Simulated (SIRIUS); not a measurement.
**HfS$_{2}$: 7 runs along one coordinate**

System: HfS$_{2}$ (P-3m1, 3 atoms in the cell).
Method: Kohn-Sham DFT of a periodic cell, PBEsol, dojo-sr-pbesol-0.4.1-standard, no spin polarisation (SIRIUS 7.10.0).

The 7 runs differ only in the geometry, by an even scaling of the cell at fixed fractional positions. The structure derives from a Materials Project entry.

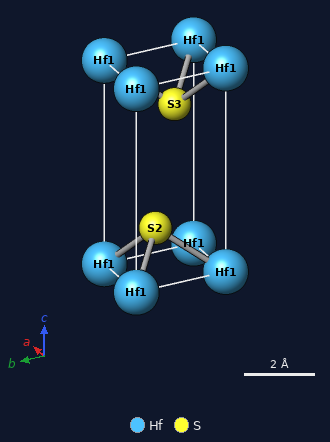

Figure 1. The structure of run 4 (ball-and-stick view of the cell of the calculation, seen at an oblique angle; atoms are numbered from 1 in the order of the input).

**Input of run 4**
```
{
  "control": {
    "processing_unit": "cpu",
    "verbosity": 2,
    "num_bands_to_print": 20,
    "print_forces": true,
    "print_stress": true
  },
  "parameters": {
    "electronic_structure_method": "pseudopotential",
    "xc_functionals": ["XC_GGA_X_PBE_SOL", "XC_GGA_C_PBE_SOL"],
    "gk_cutoff": 7.7,
    "pw_cutoff": 15.4,
    "ngridk": [8, 8, 5],
    "shiftk": [0, 0, 0],
    "smearing": "fermi_dirac",
    "smearing_width": 0.0018374661,
    "num_bands": 20,
    "num_mag_dims": 0,
    "num_dft_iter": 100,
    "energy_tol": 1e-08,
    "density_tol": 1e-06
  },
  "iterative_solver": {
    "type": "davidson",
    "min_tolerance": 1e-09,
    "tolerance_scale": [0.1, 0.25]
  },
  "mixer": {
    "type": "anderson",
    "beta": 0.7,
    "max_history": 8
  },
  "settings": {
    "tol_ne": 1e-10,
    "pseudo_grid_cutoff": 6.5
  },
  "unit_cell": {
    "lattice_vectors": [
      [6.877968485811, 0.0, 0.0],
      [-3.438984242905, 5.956495435095, 0.0],
      [0.0, 0.0, 11.443354598862]
    ],
    "atom_coordinate_units": "lattice",
    "atom_types": ["Hf", "S"],
    "atom_files": {
      "Hf": "Hf.json",
      "S": "S.json"
    },
    "atoms": {
      "Hf": [
        [0.0, 0.0, 0.0]
      ],
      "S": [
        [0.3333333333, 0.6666666667, 0.23604795],
        [0.6666666667, 0.3333333333, 0.76395205]
      ]
    }
  }
}
```

Command:
```bash
upf_to_json Hf.upf
upf_to_json S.upf
OMP_NUM_THREADS=1 sirius.scf --input=sirius.json --output=out.json --task=0
```

Run 5 has the same physical settings and fractional positions; its lattice vectors (Å) are:
```
   3.663769    0.000000    0.000000
  -1.831884    3.172917    0.000000
   0.000000    0.000000    6.095667
```

**Results, with one run withheld**

| run | volume per atom (Å³) | free energy per atom, from the lowest run given (meV) | pressure (GPa) | gap on the mesh (eV) |
| --- | --- | --- | --- | --- |
| 1 | 21.768 | 14.22 | 4.77 | 1.07 |
| 2 | 22.231 | 3.87 | 2.42 | 1.09 |
| 3 | 22.694 | 0.00 | 0.29 | 1.12 |
| 4 | 23.157 | 1.98 | −1.63 | 1.14 |
| 5 | 23.620 | ? | ? | ? |
| 6 | 24.084 | 21.24 | −4.93 | 1.18 |
| 7 | 24.547 | 37.54 | −6.34 | 1.19 |

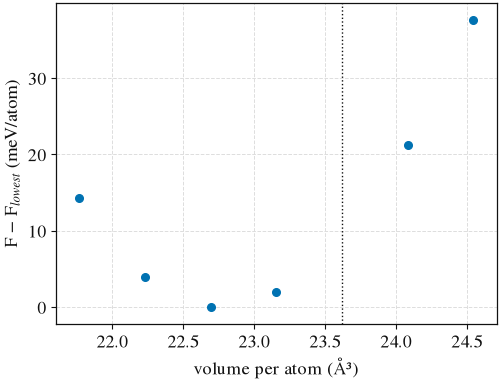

Figure 2. Free energy per atom of the runs given; the dotted line marks run 5.

Estimate the energy of run 5 from the others.

A cubic polynomial in V^(−2/3) (the Birch–Murnaghan form), fitted to the 6 runs given, misses them by under 0.01 meV per atom. With x = V^(−2/3) − 0.12348 Å⁻², it reads F = 1.0054 − 2071.5 x + 1.0073e+06 x² + 3.2053e+05 x³ (meV per atom). At run 5 it gives 9.22 meV per atom, and the run itself gives 9.23. The slope of the fit gives a pressure −dF/dV of −3.36 GPa there, and the run prints −3.36 GPa. The fit has its minimum at 22.762 Å³ per atom, where V d²F/dV² gives 97.8 GPa. Cell shape and fractional positions are held, so this is the stiffness under even scaling; the relaxed bulk modulus wasn't computed and can be far lower in a crystal of layers, chains or molecules like this one. The gap on the mesh goes, without turning, from 1.07 eV in run 1 to 1.19 eV in run 7; run 5 has 1.16 eV. These are gaps of this functional on this mesh, which can miss the band edges; they aren't the measured gap.

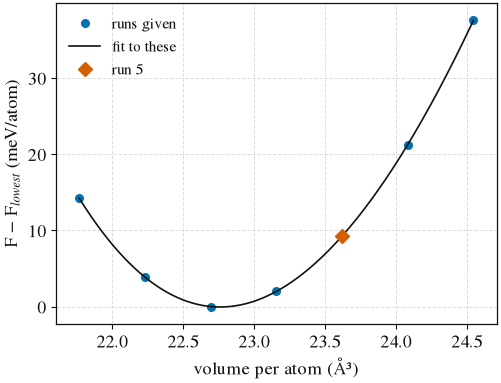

Figure 3. The fit and the withheld run.

**Some lines of the output (run 5)**
```
[...]
[find] band gap (eV)                  :       1.16038346
[find] Efermi                         :       0.25623488
[find] Total energy                   :     -78.59009061 (Ha),    -157.18018121 (Ry)
[find] Free energy (E-TS)             :     -78.59009063 (Ha),    -157.18018126 (Ry)
[find] band gap (eV)                  :       1.16033190
[find] Efermi                         :       0.25623276
[find] Total energy                   :     -78.59009063 (Ha),    -157.18018127 (Ry)
[find] Free energy (E-TS)             :     -78.59009066 (Ha),    -157.18018132 (Ry)
[find] band gap (eV)                  :       1.16036211
[find] Efermi                         :       0.25623275
[find] Total energy                   :     -78.59009064 (Ha),    -157.18018128 (Ry)
[find] Free energy (E-TS)             :     -78.59009067 (Ha),    -157.18018134 (Ry)
[find] band gap (eV)                  :       1.16035733
[find] Efermi                         :       0.25623195
```

Notes: Spin–orbit coupling is left out, which matters for Hf.

Time and hardware: 7 timed runs behind this (PBEsol single point; inputs of 3 atoms) took 63 to 77 s of wall time each (median 66 s), on one thread of Arm Neoverse V2. The hosts were shared with other jobs, which can slow a run.
